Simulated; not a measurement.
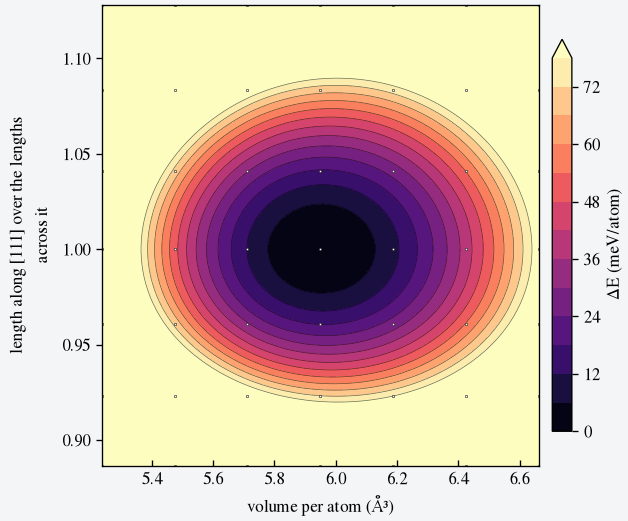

BN (F-43m, No. 216; 2 atoms in the cell). The energy is mapped over volume and the cell's shape. The first coordinate is: volume per atom; the second: length along [111] over the lengths across it, relative to the cubic cell. Nothing is relaxed (fractional coordinates fixed). The grid has 7 × 7 points. Points are written as (first, second). Energies: meV/atom, counted from the lowest grid point. These are results of DFT PBE, scalar-relativistic, plane waves, PAW, not measurements. Settings: cutoff 520 eV, k-mesh 12×12×12, gaussian smearing 0.05 eV, no spin polarisation.

Drawn: filled contours, dots at the grid points, one colour for all values above the top of the scale. Between grid points the surface is interpolated.

Estimate the position of the minimum and the force constants in these coordinates.

The interpolated minimum is at volume per atom ≈ 5.950 Å³, the second coordinate ≈ 1.000. The curvatures there are about 0.78 eV/(Å³)² and 44 eV, with a cross term of about 0 eV/Å³ (per cell of 2 atoms). Round the minimum the two coordinates are nearly uncoupled.

PAW datasets: the set soft_1.

Cost: the run behind this (2 atoms in its input) took 4.2 min of wall time on one thread of Arm Neoverse N1. Command: `dft run input.yaml --threads 1 --pin off --max-ram 2048MiB --backend cpu --events-out ev --progress --plain --runs-dir out`. The host was shared, and the program was a development build.
